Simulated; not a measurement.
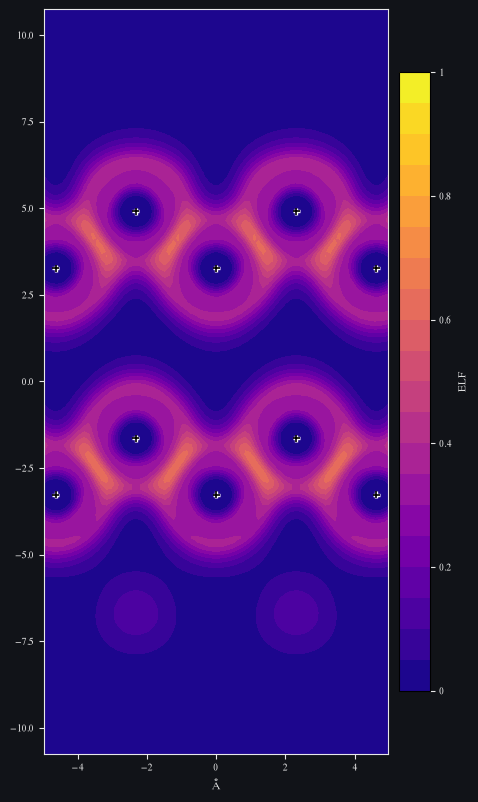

The ELF on a plane through atoms (crosses mark nuclei in the plane).

Theory: DFT PBEsol, scalar-relativistic, plane waves, PAW.

Candidates:
A. Sn (slab), a = 4.63 Å, b = 4.63 Å, c = 28.08 Å, α = 90.00°, β = 90.00°, γ = 90.00°. 
B. W, a = 4.00 Å, b = 4.00 Å, c = 4.00 Å, α = 90.00°, β = 90.00°, γ = 90.00°. Space group Fm-3m.
C. Cu, a = 3.56 Å, b = 3.56 Å, c = 3.56 Å, α = 90.00°, β = 90.00°, γ = 90.00°. Space group Fm-3m; a cell that goes back to a database of computed crystals (as listed there, or changed since), not necessarily the ambient phase; computed without spin polarisation.

### Which system is this?

Candidate A: Sn on the (100) plane of the calculation cell, a cut from vacuum to vacuum, which holds Sn. Sn–Sn (2.83 Å): the ELF peaks at about 0.65 between the atoms.

Cost: 3 timed runs behind this took 9.3 s to 3.3 min of wall time each, on one thread of Arm Neoverse V1 or Intel Xeon Platinum 8259CL (Skylake/Cascade Lake). The hosts were shared, and the program was a development build.
